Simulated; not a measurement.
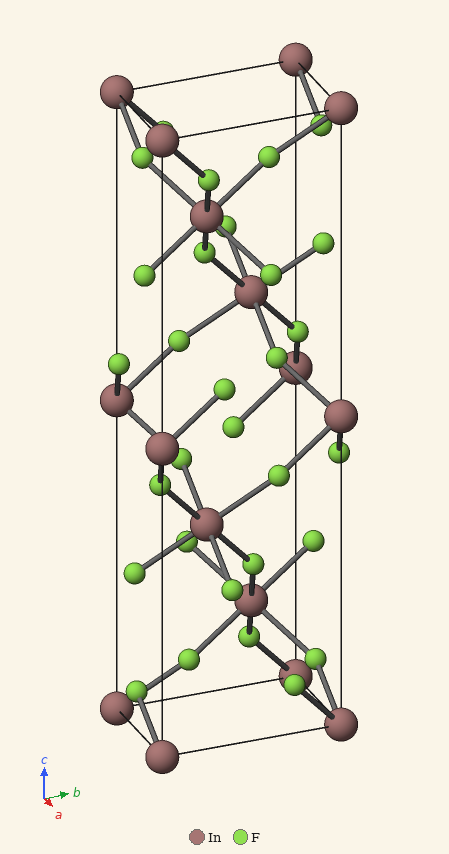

The crystal in a ball-and-stick representation, seen slightly off an axis. Thin lines show the conventional unit cell, with boundary atoms drawn in all their periodic places.

The composition is InF3.

### What does the coordination shell of In look like?

Six F in an octahedral arrangement.

### What is F bonded to?

Each F has two In in a bent arrangement.

### In how many dimensions do the bonds extend?

The bonds build a three-dimensional framework.

The model was built from a structure as deposited in the Crystallography Open Database. Earlier steps of the study may have refined or changed the cell and positions. The program was used for an electronic-structure calculation on it.

At this level of theory the cell isn't at rest (compressed, at 8 GPa), so its distances can differ from those at equilibrium, the more so the softer the solid.

Time and hardware: the PBE single point behind this (8 atoms in its input) took 5.1 s on 2 threads of Arm Neoverse V1, with a peak memory of 0.45 GiB. The host was shared with other jobs. The program was a development build.
